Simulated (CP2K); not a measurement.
## SrB6: geometry relaxation (part 2 of 4)

Continued. System: SrB6 (Pm-3m, 7 atoms in the cell). Method: DFT, PBE, Gaussian and plane waves, basis SZV-MOLOPT-SR-GTH, GTH potentials (CP2K 2026.2); 5×5×5 k-mesh. The structure derives from an entry of the Crystallography Open Database. The geometry comes from this level: r2SCAN.

Geometry of the input (Å; fractional positions):
```
4.1884  0.0000  0.0000
0.0000  4.1884  0.0000
-0.0000  -0.0000  4.1884
Sr 0.0000  0.0000  0.0000
B  0.5000  0.5000  0.2034
B  0.5000  0.5000  0.7966
B  0.2034  0.5000  0.5000
B  0.7966  0.5000  0.5000
B  0.5000  0.2034  0.5000
B  0.5000  0.7966  0.5000
```

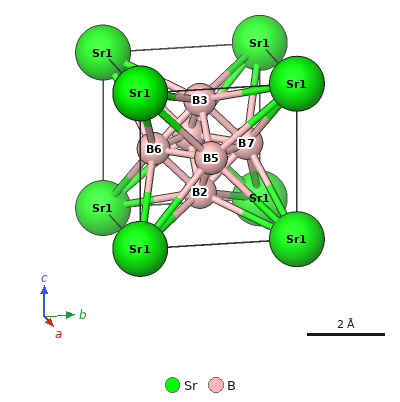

**Figure 1.** The input geometry (ball-and-stick view of the cell of the calculation, seen slightly off an axis; atoms are numbered from 1 in the order of the input).

### The program's output, continued
```
  Electronic density on regular grids:        -27.9999999994        0.0000000006
  Core density on regular grids:               27.9999999954       -0.0000000046
  Total charge density on r-space grids:       -0.0000000040
  Total charge density g-space grids:          -0.0000000040

  Overlap energy of the core charge distribution:               0.00000107318175
  Self energy of the core charge distribution:                -95.12638218839476
  Core Hamiltonian energy:                                     26.41517396011505
  Hartree energy:                                              32.28916059974864
  Exchange-correlation energy:                                -11.18211661495018
  Electronic entropic energy:                                  -0.00000000000000
  Fermi energy:                                                 0.38628328371570

  Total energy:                                               -47.60416317029949
  Total energy (extrapolated to T->0):                        -47.60416317029949

 ENERGY| Total FORCE_EVAL ( QS ) energy [hartree]            -47.604165035454379

 FORCES| Atomic forces [hartree/bohr]
 FORCES|   Atom     x               y               z               |f|
 FORCES|      1 -8.58319280E-08 -8.58315568E-08 -8.58315530E-08   1.48664829E-07
 FORCES|      2 -9.55892880E-09 -9.55937959E-09 -3.14189950E-04   3.14189951E-04
 FORCES|      3 -9.56458881E-09 -9.56503489E-09  3.14314326E-04   3.14314326E-04
 FORCES|      4 -3.14189959E-04 -9.55937455E-09 -9.55923589E-09   3.14189960E-04
 FORCES|      5  3.14314314E-04 -9.56504093E-09 -9.56517332E-09   3.14314314E-04
 FORCES|      6 -9.55883832E-09 -3.14189949E-04 -9.55926268E-09   3.14189950E-04
 FORCES|      7 -9.56476979E-09  3.14314325E-04 -9.56518898E-09   3.14314325E-04
 FORCES| Sum     2.75423534E-10  2.95112700E-10  2.95105934E-10
 FORCES| Total atomic force                                       5.00037140E-10

 STRESS| Analytical stress tensor [bar]
 STRESS|                        x                   y                   z
 STRESS|      x        6.35905164559E+04   3.66656139689E-04   3.66657286290E-04
 STRESS|      y        3.66656139689E-04   6.35905164561E+04   3.66674702890E-04
 STRESS|      z        3.66657286290E-04   3.66674702890E-04   6.35905164563E+04
 STRESS| 1/3 Trace                                             6.35905164561E+04
 STRESS| Determinant                                           2.57144391492E+14

 STRESS| Eigenvectors and eigenvalues of the analytical stress tensor [bar]
 STRESS|                        1                   2                   3
 STRESS| Eigenvalues   6.35905160894E+04   6.35905160895E+04   6.35905171894E+04
 STRESS|      x           0.707179489796     -0.408210551336      0.577287896105
 STRESS|      y          -0.707034056266     -0.408423578448      0.577315359096
 STRESS|      z          -0.000111767290      0.816427783913      0.577447539749

 SPGR STRESS| Symmetrized stress tensor [GPa]
 SPGR STRESS|                        x                   y                   z
 SPGR STRESS|      x        6.35905164561E+00   4.95127151185E-25   4.95127151185E-25
 SPGR STRESS|      y        4.95127151185E-25   6.35905164561E+00   4.95127151185E-25
 SPGR STRESS|      z        4.95127151185E-25   4.95127151185E-25   6.35905164561E+00
 SPGR STRESS| 1/3 Trace                                             6.35905164561E+00
 SPGR STRESS| Determinant                                           2.57144391492E+02

 SPGR STRESS| Eigenvectors and eigenvalues of the symmetrized stress tensor [GPa]
 SPGR STRESS|                        1                   2                   3
 SPGR STRESS| Eigenvalues   6.35905164561E+00   6.35905164561E+00   6.35905164561E+00
 SPGR STRESS|      x           0.000000000000      0.000000000000      1.000000000000
 SPGR STRESS|      y           1.000000000000      0.000000000000      0.000000000000
 SPGR STRESS|      z           0.000000000000      1.000000000000      0.000000000000

 OPT| **************************************************************************
 OPT| Step number                                                              1
 OPT| Optimization method                                                   BFGS
 OPT| Total energy [hartree]                                      -47.6041650355
 OPT| Internal pressure [bar]                                   63590.5164560998
 OPT| Effective energy change [hartree]                            -0.0008415247
 OPT| Predicted energy change [hartree]                            -0.0004978796
 OPT| Scaling factor                                                0.0000000000
 OPT| Step size                                                     0.0166353014
 OPT| Trust radius                                                  0.4724315332
 OPT| Decrease in energy                                                     YES
 OPT| Used time [s]                                                        8.108
 OPT|
 OPT| Maximum step size                                             0.0166353014
 OPT| Convergence limit for maximum step size                       0.0030000000
 OPT| Maximum step size is converged                                          NO
 OPT|
 OPT| RMS step size                                                 0.0060728881
 OPT| Convergence limit for RMS step size                           0.0015000000
 OPT| RMS step size is converged                                              NO
 OPT|
 OPT| Maximum gradient                                              0.0135971840
 OPT| Convergence limit for maximum gradient                        0.0003000000
 OPT| Maximum gradient is converged                                           NO
 OPT|
 OPT| RMS gradient                                                  0.0045348049
 OPT| Convergence limit for RMS gradient                            0.0003000000
 OPT| RMS gradient is converged                                               NO
 OPT|
 OPT| Pressure deviation [bar]                                  63590.5164560998
 OPT| Pressure tolerance [bar]                                    300.0000000000
 OPT| Pressure is converged                                                   NO
 OPT| **************************************************************************
 OPT| Estimated peak process memory after this step [MiB]                    216

 --------------------------
 OPTIMIZATION STEP:      2
 --------------------------

 CELL| Volume [angstrom^3]:                                            75.572016
 CELL| Vector a [angstrom]:       4.228     0.000     0.000   |a| =     4.227857
 CELL| Vector b [angstrom]:       0.000     4.228     0.000   |b| =     4.227857
 CELL| Vector c [angstrom]:       0.000     0.000     4.228   |c| =     4.227857
 CELL| Angle (b,c), alpha [degree]:                                    90.000000
 CELL| Angle (a,c), beta  [degree]:                                    90.000000
 CELL| Angle (a,b), gamma [degree]:                                    90.000000
 CELL| Numerically orthorhombic:                                             YES
 CELL| Periodicity                                                           XYZ

 Extrapolation method: initial_guess

 Number of electrons:                                                         28
 Number of occupied orbitals:                                                 14
 Number of molecular orbitals:                                                27

 Number of orbital functions:                                                 29
 Number of independent orbital functions:                                     29

 SCF WAVEFUNCTION OPTIMIZATION

  ------------------------------------------------------------------------------
     1 Broy./Diag. 0.30E+00    0.5     1.91675343       -47.9378535572 -4.79E+01
     2 Broy./Diag. 0.30E+00    0.6     0.02825599       -47.0369893712  9.01E-01
     3 Broy./Diag. 0.30E+00    0.7     0.11539858       -47.6121829585 -5.75E-01
     4 Broy./Diag. 0.30E+00    0.7     0.00114762       -47.6337132538 -2.15E-02
     5 Broy./Diag. 0.30E+00    0.7     0.00373857       -47.6104009903  2.33E-02
     6 Broy./Diag. 0.30E+00    0.7     0.00012697       -47.6077834294  2.62E-03
     7 Broy./Diag. 0.30E+00    0.7     0.00016417       -47.6058102982  1.97E-03
     8 Broy./Diag. 0.30E+00    0.7     0.00000418       -47.6057272799  8.30E-05
     9 Broy./Diag. 0.30E+00    0.7     0.00000368       -47.6056486191  7.87E-05
    10 Broy./Diag. 0.30E+00    0.7     0.00000004       -47.6056428955  5.72E-06

  *** SCF run converged in    10 steps ***

  Electronic density on regular grids:        -27.9999999993        0.0000000007
  Core density on regular grids:               27.9999999955       -0.0000000045
  Total charge density on r-space grids:       -0.0000000038
  Total charge density g-space grids:          -0.0000000038

  Overlap energy of the core charge distribution:               0.00000085331607
  Self energy of the core charge distribution:                -95.12638218839476
  Core Hamiltonian energy:                                     26.28762858200569
  Hartree energy:                                              32.37283749453020
  Exchange-correlation energy:                                -11.13972763699415
  Electronic entropic energy:                                  -0.00000000000000
  Fermi energy:                                                 0.36677884702293

  Total energy:                                               -47.60564289553695
  Total energy (extrapolated to T->0):                        -47.60564289553695

 ENERGY| Total FORCE_EVAL ( QS ) energy [hartree]            -47.605644757971064

 FORCES| Atomic forces [hartree/bohr]
 FORCES|   Atom     x               y               z               |f|
 FORCES|      1  2.04011362E-10  2.03962588E-10  2.03954577E-10   3.53297103E-10
 FORCES|      2  2.51333418E-12 -3.19533342E-12  6.40656064E-03   6.40656064E-03
 FORCES|      3 -1.31248016E-12 -7.02069489E-12 -6.40656063E-03   6.40656063E-03
 FORCES|      4  6.40656064E-03 -3.19567434E-12 -3.34857113E-12   6.40656064E-03
 FORCES|      5 -6.40656066E-03 -7.02121453E-12 -7.35507204E-12   6.40656066E-03
 FORCES|      6  2.55479545E-12  6.40656065E-03 -3.35158208E-12   6.40656065E-03
 FORCES|      7 -1.45204031E-12 -6.40656064E-03 -7.35903835E-12   6.40656064E-03
 FORCES| Sum     1.82797172E-10  1.95812735E-10  1.95813196E-10
 FORCES| Total atomic force                                       3.31813564E-10

 STRESS| Analytical stress tensor [bar]
 STRESS|                        x                   y                   z
 STRESS|      x        2.15542674443E+04   2.51155876285E-04   2.51155238104E-04
 STRESS|      y        2.51155876285E-04   2.15542674499E+04   2.51155207968E-04
 STRESS|      z        2.51155238104E-04   2.51155207968E-04   2.15542674542E+04
 STRESS| 1/3 Trace                                             2.15542674495E+04
 STRESS| Determinant                                           1.00138204950E+13

 STRESS| Eigenvectors and eigenvalues of the analytical stress tensor [bar]
 STRESS|                        1                   2                   3
 STRESS| Eigenvalues   2.15542671954E+04   2.15542672012E+04   2.15542679518E+04
 STRESS|      x           0.798983870865     -0.181290125729      0.573374802734
 STRESS|      y          -0.551166047719     -0.602095052601      0.577665591390
 STRESS|      z          -0.240501064320      0.777570214159      0.580985197845

 SPGR STRESS| Symmetrized stress tensor [GPa]
 SPGR STRESS|                        x                   y                   z
 SPGR STRESS|      x        2.15542674495E+00   1.23781787796E-25   1.23781787796E-25
 SPGR STRESS|      y        1.23781787796E-25   2.15542674495E+00   1.23781787796E-25
 SPGR STRESS|      z        1.23781787796E-25   1.23781787796E-25   2.15542674495E+00
 SPGR STRESS| 1/3 Trace                                             2.15542674495E+00
 SPGR STRESS| Determinant                                           1.00138204950E+01

 SPGR STRESS| Eigenvectors and eigenvalues of the symmetrized stress tensor [GPa]
 SPGR STRESS|                        1                   2                   3
 SPGR STRESS| Eigenvalues   2.15542674495E+00   2.15542674495E+00   2.15542674495E+00
 SPGR STRESS|      x           1.000000000000      0.000000000000      0.000000000000
 SPGR STRESS|      y           0.000000000000      1.000000000000      0.000000000000
 SPGR STRESS|      z           0.000000000000      0.000000000000      1.000000000000

 OPT| **************************************************************************
 OPT| Step number                                                              2
 OPT| Optimization method                                                   BFGS
 OPT| Total energy [hartree]                                      -47.6056447580
 OPT| Internal pressure [bar]                                   21554.2674494699
 OPT| Effective energy change [hartree]                            -0.0014797225
 OPT| Predicted energy change [hartree]                            -0.0011872294
 OPT| Scaling factor                                                0.0000000000
 OPT| Step size                                                     0.0579602356
 OPT| Trust radius                                                  0.4724315332
 OPT| Decrease in energy                                                     YES
 OPT| Used time [s]                                                        7.877
 OPT|
 OPT| Maximum step size                                             0.0579602356
 OPT| Convergence limit for maximum step size                       0.0030000000
 OPT| Maximum step size is converged                                          NO
 OPT|
 OPT| RMS step size                                                 0.0194873896
 OPT| Convergence limit for RMS step size                           0.0015000000
 OPT| RMS step size is converged                                              NO
 OPT|
 OPT| Maximum gradient
[...]
MS gradient is converged                                               NO
 OPT|
 OPT| Pressure deviation [bar]                                   4784.5530557917
 OPT| Pressure tolerance [bar]                                    300.0000000000
 OPT| Pressure is converged                                                   NO
 OPT| **************************************************************************
 OPT| Estimated peak process memory after this step [MiB]                    217

 --------------------------
 OPTIMIZATION STEP:      4
 --------------------------

 CELL| Volume [angstrom^3]:                                            76.771258
 CELL| Vector a [angstrom]:       4.250     0.000     0.000   |a| =     4.250104
 CELL| Vector b [angstrom]:       0.000     4.250     0.000   |b| =     4.250104
 CELL| Vector c [angstrom]:       0.000     0.000     4.250   |c| =     4.250104
 CELL| Angle (b,c), alpha [degree]:                                    90.000000
 CELL| Angle (a,c), beta  [degree]:                                    90.000000
 CELL| Angle (a,b), gamma [degree]:                                    90.000000
 CELL| Numerically orthorhombic:                                             YES
 CELL| Periodicity                                                           XYZ

 Extrapolation method: initial_guess

 Number of electrons:                                                         28
 Number of occupied orbitals:                                                 14
 Number of molecular orbitals:                                                27

 Number of orbital functions:                                                 29
 Number of independent orbital functions:                                     29

 SCF WAVEFUNCTION OPTIMIZATION

  ------------------------------------------------------------------------------
     1 Broy./Diag. 0.30E+00    0.5     1.91504257       -47.9079083237 -4.79E+01
     2 Broy./Diag. 0.30E+00    0.7     0.02875490       -47.0542046982  8.54E-01
     3 Broy./Diag. 0.30E+00    0.7     0.11717905       -47.6124282279 -5.58E-01
     4 Broy./Diag. 0.30E+00    0.7     0.00111252       -47.6343525098 -2.19E-02
     5 Broy./Diag. 0.30E+00    0.6     0.00382617       -47.6109758532  2.34E-02
     6 Broy./Diag. 0.30E+00    0.7     0.00013249       -47.6082950996  2.68E-03
     7 Broy./Diag. 0.30E+00    0.7     0.00016874       -47.6063148602  1.98E-03
     8 Broy./Diag. 0.30E+00    0.7     0.00000439       -47.6062293132  8.55E-05
     9 Broy./Diag. 0.30E+00    0.6     0.00000373       -47.6061466402  8.27E-05
    10 Broy./Diag. 0.30E+00    0.7     0.00000004       -47.6061407820  5.86E-06

  *** SCF run converged in    10 steps ***

  Electronic density on regular grids:        -27.9999999993        0.0000000007
  Core density on regular grids:               27.9999999954       -0.0000000046
  Total charge density on r-space grids:       -0.0000000038
  Total charge density g-space grids:          -0.0000000038

  Overlap energy of the core charge distribution:               0.00000070810956
  Self energy of the core charge distribution:                -95.12638218839476
  Core Hamiltonian energy:                                     26.21287954311896
  Hartree energy:                                              32.42310067711762
  Exchange-correlation energy:                                -11.11573952195101
  Electronic entropic energy:                                  -0.00000000000000
  Fermi energy:                                                 0.35706638997612

  Total energy:                                               -47.60614078199962
  Total energy (extrapolated to T->0):                        -47.60614078199962

 ENERGY| Total FORCE_EVAL ( QS ) energy [hartree]            -47.606142684421805
```

Time and hardware: the PBE relaxation behind this (7 atoms in its input) took 63 s (wall time) on 2 threads of Arm Neoverse N1. Command: `cp2k.psmp -i run.inp`. The host was shared with other jobs, which can slow a run.
